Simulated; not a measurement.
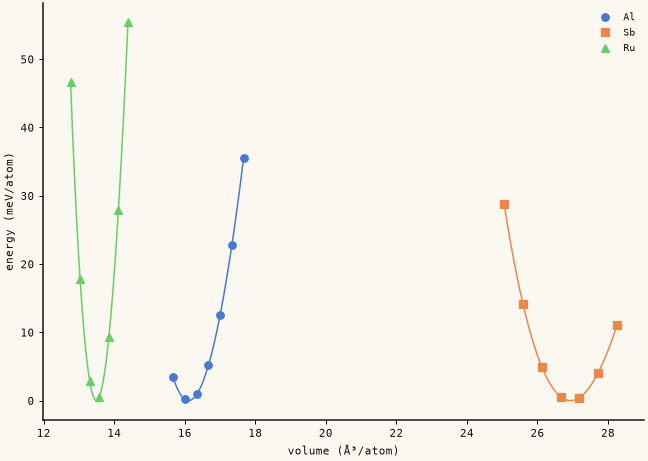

The plot gives the computed energy against volume, with one curve for each element, for Al, Ru and Sb (all in space group P6_3/mmc (No. 194)).

How it was computed, with an electronic-structure code: plane-wave DFT, no spin polarisation; energies at scaled volumes of the given cell, shape and fractions fixed, counted from the fit's minimum, third-order Birch-Murnaghan fit. Level: r2SCAN.

- occupations: Fermi–Dirac
- smearing width: 0.05 eV
- potentials: built-in PAW
- wave cutoff: 500 eV
- density cutoff: 2000 eV

Settings that differ: Al: k mesh 11×11×6; Sb: k mesh 9×9×5; Ru: k mesh 11×11×6.

Question: Order the curves by fitted equilibrium volume, smallest first.

Answer: Ru 13.493, Al 16.104, Sb 26.938 Å³/atom.

Question: Order the curves by fitted bulk modulus, smallest first.

Answer: Sb 60.6, Al 88.4, Ru 337.6 GPa.

Limits of the calculation: the atomic fractions, and in a volume scan the shape, are frozen while scaling, which makes layered, chain and framework solids too stiff.

Timing: 3 timed runs behind this (r2SCAN equation of state; inputs of 2 atoms) took 13 to 21 s of wall time each, on 1 to 2 threads of various Arm Neoverse and Intel Xeon processors. The hosts were shared, and the program was a development build.
